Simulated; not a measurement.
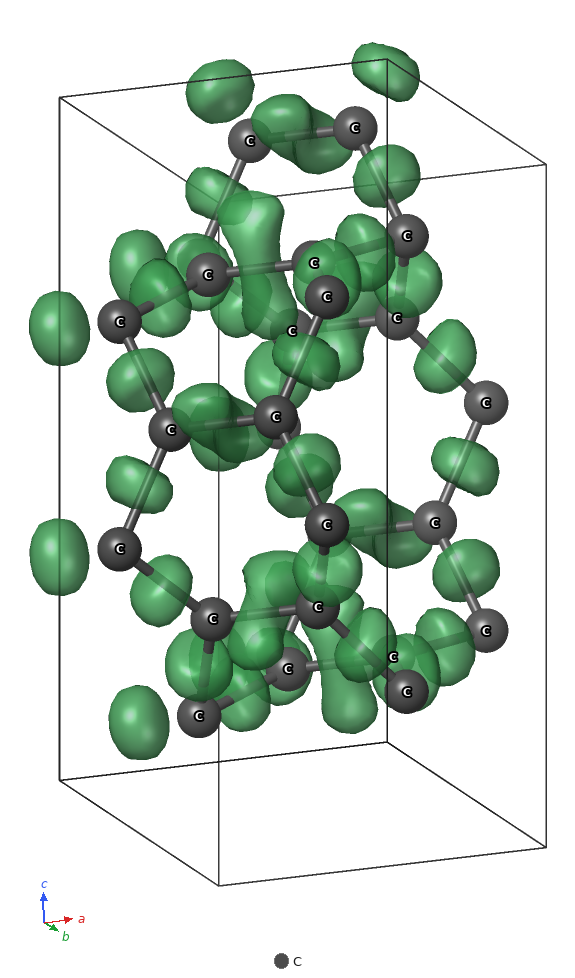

C. Isosurface of the electron localisation function at 0.8 (green), seen at an oblique angle. Core shells and regions of very low density are left out. Sticks mark near contacts.

Space group Amm2 (the run itself found Pm); not relaxed (largest force 1.7 eV/Å).

The calculation used DFT LDA, scalar-relativistic, plane waves, PAW.

In a PAW calculation such maps are meaningful between the atoms, not at the nuclei.

Question: Identify the bonds, lone pairs and shells in this picture.

Answer: The ELF exceeds this value in 34 regions between bonded C–C atoms, counted in one cell of 20 atoms. Regions shared between cells count once.

Values along some short contacts:
C–C (1.33 Å): the ELF peaks at about 0.90 between the atoms. C–C (1.52 Å): the ELF peaks at about 0.95 between the atoms.

Run time: the LDA single point behind this (10 atoms in its input) needed 54 s on 2 threads of virtual AMD Turin (Zen 5), with a peak memory of 1 GiB. The host was shared with other jobs. The program was a development build.
